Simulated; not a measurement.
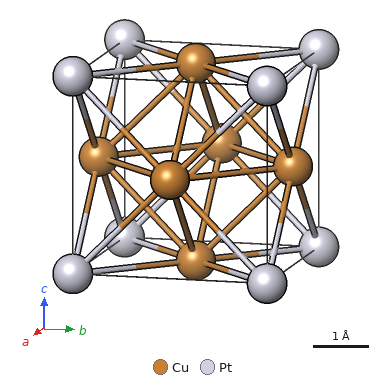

Structure drawing (ball-and-stick), viewed slightly off an axis. Atoms at the boundary of the conventional unit cell (the box) are drawn once for each face, edge or corner they touch.

What composition does the cell have?

Answer. Cu3Pt. The cell holds 3 Cu, 1 Pt, counting shared atoms by their share.

Identify the Bravais lattice.

Answer. Primitive cubic.

Which of the 230 space groups is it?

Answer. Pm-3m (No. 221), with Cu on 3c and Pt on 1a.

Name the structure type.

Answer. Cu₃Au (L1₂) type.

Is the bonded network molecular, chain-like, layered or three-dimensional?

Answer. The bonds build a three-dimensional framework.

Origin of the cell: a structure as deposited in the Crystallography Open Database. Earlier steps of the study, as a rule a relaxation of our own, may have changed the cell and positions, so they can lie some per cent off the listed ones. It was the input of a calculation with the program.

At this level of theory the run's own cell isn't at rest (stretched, at -7 GPa), so its distances can differ from those at equilibrium, the more so the softer the solid.

Cost: a run of the PBEsol single point behind this (4 atoms in its input) took 3.3 s (wall time) on one thread of Arm Neoverse V1, with a peak memory of 0.33 GiB. Launch command: `dft run input.yaml --threads 1 --pin off --max-ram 2560MiB --backend cpu --events-out ev --progress --plain --runs-dir out`. The host was shared, so the time is rough. The program was a development build.
